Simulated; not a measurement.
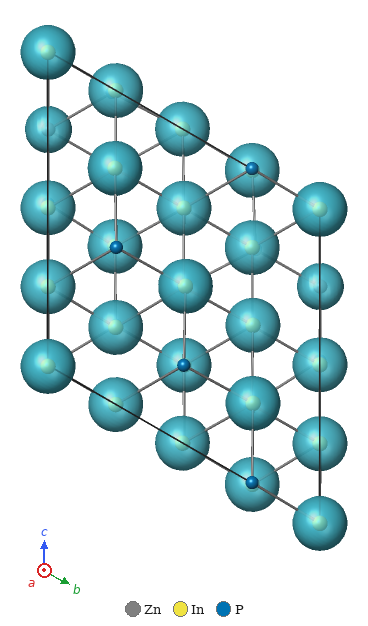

Figure. ZnIn15P16 (cell with a defect). Isosurface of the valence electron density at 1 e/Å³ (cyan), seen along the a axis. Sticks mark near contacts.

Spin-polarised.

All numbers below come from an electronic-structure code, DFT PBE, scalar-relativistic, plane waves, PAW.

In a PAW calculation such maps are meaningful between the atoms, not at the nuclei.

Input

```
crystal:
  lattice:
    - [-5.9597880371, -5.9597880371, 5.9597880371]
    - [5.9597880371, -5.9597880371, -5.9597880371]
    - [5.9597880371, 5.9597880371, 5.9597880371]
  atoms:
    - { symbol: Zn, position: [0.2628739067, 0.0116335929, 0.7622738215], spin: 0.2 }
    - { symbol: In, position: [0.0, 0.0, 0.0] }
    - { symbol: In, position: [0.5, 0.75, 0.75] }
    - { symbol: In, position: [0.25, 0.75, 0.0] }
    - { symbol: In, position: [0.0, 0.75, 0.25] }
    - { symbol: In, position: [0.75, 0.0, 0.25] }
    - { symbol: In, position: [0.5, 0.0, 0.5] }
    - { symbol: In, position: [0.0, 0.25, 0.75] }
    - { symbol: In, position: [0.75, 0.5, 0.75] }
    - { symbol: In, position: [0.5, 0.5, 0.0] }
    - { symbol: In, position: [0.25, 0.5, 0.25] }
    - { symbol: In, position: [0.0, 0.5, 0.5] }
    - { symbol: In, position: [0.75, 0.75, 0.5] }
    - { symbol: In, position: [0.75, 0.25, 0.0] }
    - { symbol: In, position: [0.5, 0.25, 0.25] }
    - { symbol: In, position: [0.25, 0.25, 0.5] }
    - { symbol: P, position: [0.2465430606, 0.7506310027, 0.7459636746], spin: 0.2 }
    - { symbol: P, position: [0.0, 0.75, 1.0] }
    - { symbol: P, position: [0.5, 0.5, 0.75] }
    - { symbol: P, position: [0.25, 0.5, 1.0] }
    - { symbol: P, position: [0.0, 0.5, 0.25] }
    - { symbol: P, position: [0.75, 0.75, 0.25] }
    - { symbol: P, position: [0.5, 0.75, 0.5] }
    - { symbol: P, position: [-0.0115165044, -0.0123521766, 0.7337135635], spin: 0.2 }
    - { symbol: P, position: [0.75, 0.25, 0.75] }
    - { symbol: P, position: [0.5046504945, 0.2558110039, 1.0036012623], spin: 0.2 }
    - { symbol: P, position: [0.25, 0.25, 0.25] }
    - { symbol: P, position: [0.0, 0.25, 0.5] }
    - { symbol: P, position: [0.75, 0.5, 0.5] }
    - { symbol: P, position: [0.75, 0.0, 1.0] }
    - { symbol: P, position: [0.5, 0.0, 0.25] }
    - { symbol: P, position: [0.2553875066, 0.0174652637, 0.5168342047], spin: 0.2 }
  host:
    lattice:
      - [0.0, 2.9798940186, 2.9798940186]
      - [2.9798940186, 0.0, 2.9798940186]
      - [2.9798940186, 2.9798940186, 0.0]
    atoms:
      - { symbol: In, position: [0.0, 0.0, 0.0] }
      - { symbol: P, position: [0.75, 0.75, 0.75] }
basis:
  ecutwfc: 420
  xc_grid: 2
kpoints:
  mp_grid: { grid: [2, 2, 2], shift: [0.5, 0.5, 0.5] }
hamiltonian:
  xc: pbe
scf:
  occupations: { method: gaussian, width: 0.02 }
output:
  forces: true
  stress: false
  eigenvalues: true
  populations: true
  charged_corrections:
    defect_position: [0.25, 0.0, 0.75]
    epsilon: [[15.0787, 0.0, 0.0], [0.0, 15.0787, 0.0], [0.0, 0.0, 15.0787]]
  write_density: true
  write_potential: true
  elf: true
  volumetric_format: npy
magnetization:
  spin_polarized: true
relax:
  adjacent_minimum: "off"
  f_tol: 0.025
  max_steps: 45
```

Command:

```sh
dft run input.yaml --threads 4 --pin off --max-ram 8192MiB --backend cpu --events-out ev --progress --plain --runs-dir out
```

The fields are those of the relaxed geometry.

Question: How is the density connected at this value?

Answer: At this value the density breaks into separate islands; it holds about 45 % of the electrons treated as valence (semicore included). It bridges none of the near contacts. It is pinched off along the shortest Zn–P (2.42 Å) and In–P (2.58 Å) contacts. On the grid the lowest density along these lines, outside the cores, is 0.43 e/Å³ (Zn–P, 2.42 Å) and 0.42 e/Å³ (In–P, 2.58 Å).

Cost: the PBE relaxation behind this (32 atoms in its input) needed 5.6 min on 4 threads of Intel Xeon at 2.1 GHz (Emerald Rapids), with a peak memory of 3.2 GiB. The machine was shared with other jobs. The program was a development build.
